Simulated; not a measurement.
The calculation's input:

```
crystal:
  lattice:
    - [0.1889416766, 2.2460099625, 2.046808695]
    - [1.7777626428, 0.3176407319, 1.9181096396]
    - [2.1751176298, 2.5146658942, -0.0797142551]
  atoms:
    - { symbol: Au, position: [0.0, 0.0, 0.0] }
basis:
  ecutwfc: 420
kpoints:
  mp_grid: { grid: [14, 14, 14] }
hamiltonian:
  xc: pbesol
scf:
  occupations: { method: gaussian, width: 0.15 }
output:
  forces: true
  stress: true
  eigenvalues: true
  write_density: true
  write_potential: true
  elf: true
  volumetric_format: npy
```

Launched as:

```sh
dft run input.yaml --threads 2 --pin off --max-ram 5120MiB --backend cpu --events-out ev --progress --plain --runs-dir out
```

Below, planes, directions and counts refer to the conventional cell (a = 2.50 Å, b = 2.63 Å, c = 2.92 Å, α = 93.45°, β = 113.47°, γ = 107.35°).

Space group P-1; computed pressure about 22 GPa in this cell; computed without spin polarisation.

The calculation used DFT PBEsol, scalar-relativistic, plane waves, PAW.

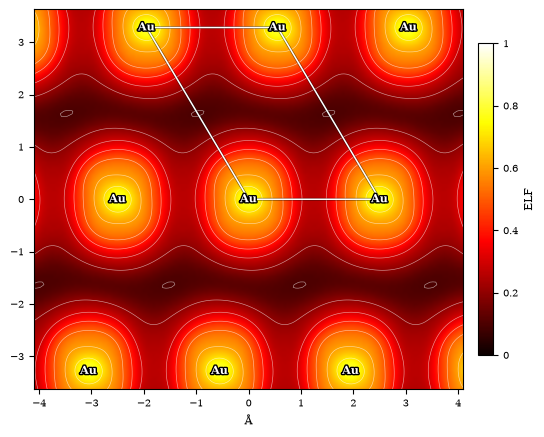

Au. Electron localisation function on the (011̄) plane of the conventional cell.

In a PAW calculation such maps are meaningful between the atoms, not at the nuclei.

> What does the map show?

- Atoms in the plane: Au.
- Au–Au (2.50 Å): the ELF is about 0.25 at the midpoint (no shared electron pair shows on this line).
- The features right at Au lie inside the PAW spheres, where the map follows smoothed inner orbitals and isn't to be read closely.

> Metal or insulator at this level of theory?

It has no gap at the Fermi level at this level of theory.

Timing: the PBEsol single point behind this took 14 s of wall time on 2 threads of AMD EPYC 7R43 (Zen 3), with a peak memory of 0.61 GiB. The host was shared, so the time is rough. The program was a development build.
